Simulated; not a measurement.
Input file:

```
crystal:
  lattice:
    - [4.1238232233, 0.0, 0.0]
    - [-2.0619116117, 3.5713356721, 0.0]
    - [0.0, 0.0, 6.7095012896]
  atoms:
    - { symbol: Cd, position: [0.3333333333, 0.6666666667, -0.0007597462] }
    - { symbol: Cd, position: [0.6666666667, 0.3333333333, 0.4992402538] }
    - { symbol: S, position: [0.3333333333, 0.6666666667, 0.3757597462] }
    - { symbol: S, position: [0.6666666667, 0.3333333333, 0.8757597462] }
basis:
  ecutwfc: 420
kpoints:
  mp_grid: { grid: [9, 9, 4] }
  band_path:
    path:
      - [0.0, 0.0, 0.0]
      - [0.5, 0.0, 0.0]
      - [0.3333333333, 0.3333333333, 0.0]
      - [0.0, 0.0, 0.5]
      - [0.5, 0.0, 0.5]
      - [0.3333333333, 0.3333333333, 0.5]
    npoints: 1
hamiltonian:
  xc: pbesol
scf:
  occupations: { method: gaussian, width: 0.02 }
  n_extra_bands: 5
output:
  forces: true
  stress: true
  eigenvalues: true
  write_density: true
  write_potential: true
  elf: true
  volumetric_format: npy
```

Launched as:

```sh
dft run input.yaml --threads 2 --pin off --max-ram 5120MiB --backend cpu --events-out ev --progress --plain --runs-dir out
```

Below, planes, directions and counts refer to the conventional cell (a = 4.12 Å, b = 4.12 Å, c = 6.71 Å, α = 90.00°, β = 90.00°, γ = 120.00°).

Space group P6₃mc.

The calculation used an electronic-structure code, DFT PBEsol, scalar-relativistic, plane waves, PAW.

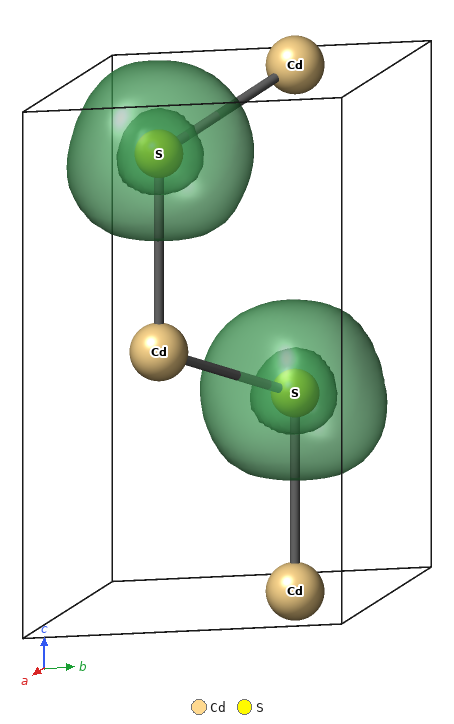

CdS. Isosurface of the ELF at 0.7 (green), seen slightly off an axis. Core shells and regions of very low density are left out. Sticks mark near contacts.

Q: Where are the electrons localised?

A: The ELF exceeds this value in two regions wrapped around S (the valence shell of each), counted in one cell of 4 atoms. Regions shared between cells count once. Along the contacts the grid gives the following. Cd–S (2.52 Å): the ELF peaks at about 0.90 in the valence shell of S, 0.8 Å from its nucleus, and is about 0.30 at the midpoint.

Run time: the run behind this (4 atoms in its input) took 6.6 s on 2 threads of Arm Neoverse V1, with a peak memory of 0.37 GiB. The host was shared, and the program was a development build.
